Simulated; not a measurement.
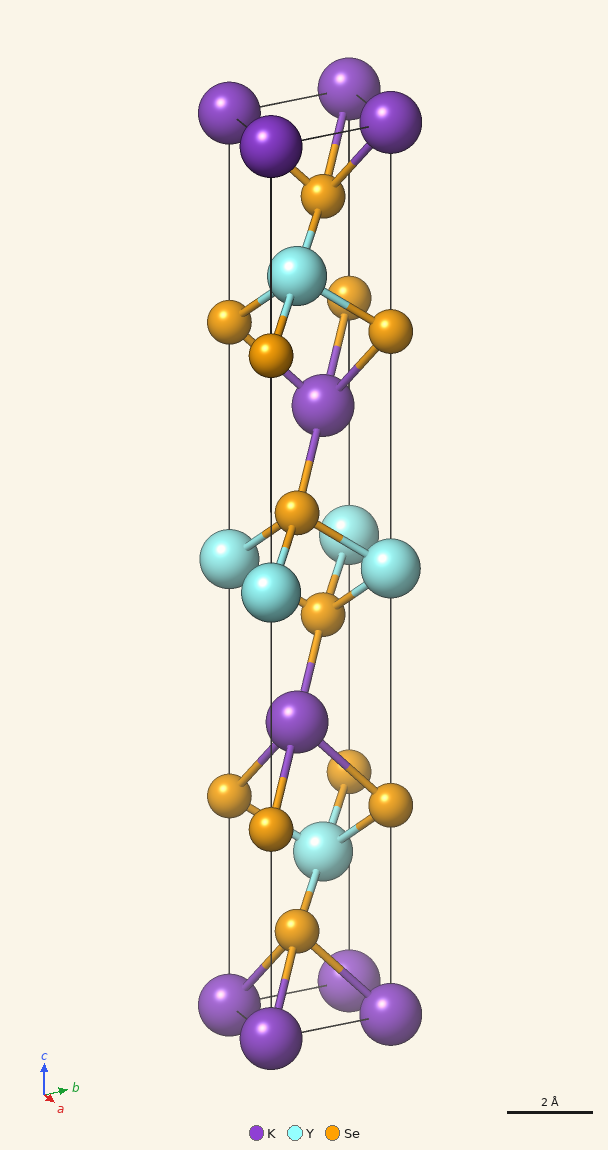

We look at a ball-and-stick model of the crystal slightly off an axis. The conventional unit cell is outlined; an atom on or near a face, edge or corner is repeated at each equivalent position.

Cell parameters: a = 3.99 Å, b = 3.99 Å, c = 21.69 Å, α = 90.00°, β = 90.00°, γ = 120.00°.

A stick is drawn for K–Se up to 3.96 Å, Se–Y up to 3.44 Å (cut-off distances).

**Which compound is drawn?**

KYSe2. The cell holds 3 K, 3 Y, 6 Se, counting shared atoms by their share.

**Which of the Bravais lattices applies?**

Rhombohedral (trigonal R) lattice; the crystal system is trigonal.

**Identify the space group.**

R-3m (No. 166), with K on 3a, Y on 3b and Se on 6c.

**To which structure type does it belong?**

Α-NaFeO₂ type.

**What is the topology of the bonding, in broad terms?**

With all bonds counted the structure is a three-dimensional framework. Leaving out the bonds to K, what remains is YSe2 layers parallel to (001).

The initial geometry was a measured structure from the Crystallography Open Database, with elements exchanged, so it need not be a known form of the compound. The cell was then strained or its atoms displaced on purpose. It was run through an electronic-structure code as a DFT input.

At this level of theory the cell isn't at rest (compressed, at 11 GPa and force components up to 1.2 eV/Å), so its distances can differ from those at equilibrium, the more so the softer the solid.

The PBE single point behind this (4 atoms in its input) took 12 s (wall time) on one thread (processor not recorded). The program was a development build.
